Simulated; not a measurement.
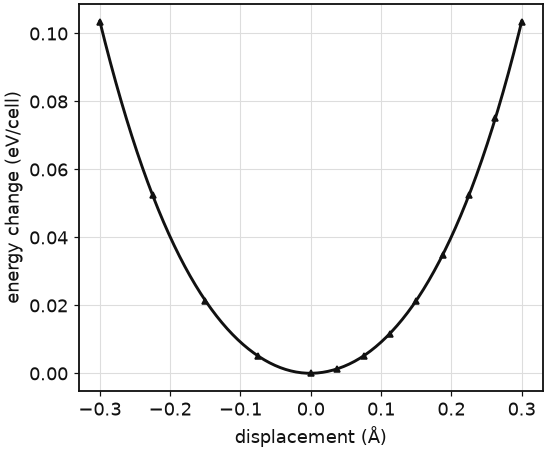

The plot gives the computed energy change against displacement.

How it was computed, with an electronic-structure code: all atoms of one element of a crystal moved along a line, all else fixed, by plane-wave density functional theory with PAW datasets, free energies less that of the undisturbed cell, pressure positive in compression; scalar-relativistic. Level: LDA, no spin polarisation.

Question: For which of these solids was it computed?
A. AlGaN₂, P-4m2 (No. 115), 10.9 Å³/atom, moved element N, direction [1.0, 0.0, 0.0]
B. CaF₂, P4/mmm (No. 123), 14.2 Å³/atom, moved element F, direction [0.57735, 0.57735, 0.57735]
C. ScAl, Pm-3m (No. 221), 19.1 Å³/atom, moved element Sc, direction [0.0, 0.0, 1.0]

Answer: B, CaF₂: energy change from 0.0000 eV/cell to 0.1035 eV/cell. The others give: AlGaN₂, energy change from 0.00 eV/cell to 3.99 eV/cell; ScAl, energy change from 0.0000 eV/cell to 0.5563 eV/cell.

For AlGaN₂, limits of the calculation: reference crystal is not relaxed.

For CaF₂, limits of the calculation: reference crystal is not relaxed.

For ScAl, limits of the calculation: narrow smearing for a metal; reference crystal is not relaxed.

Run times: 27 of the runs behind this (LDA single point; inputs of 2 to 4 atoms) took 4.3 to 39 s of wall time each (median 23 s), on one thread of Intel Xeon at 2.5 GHz (Skylake/Cascade Lake). The hosts were shared, so the times are rough. The program was a development build.
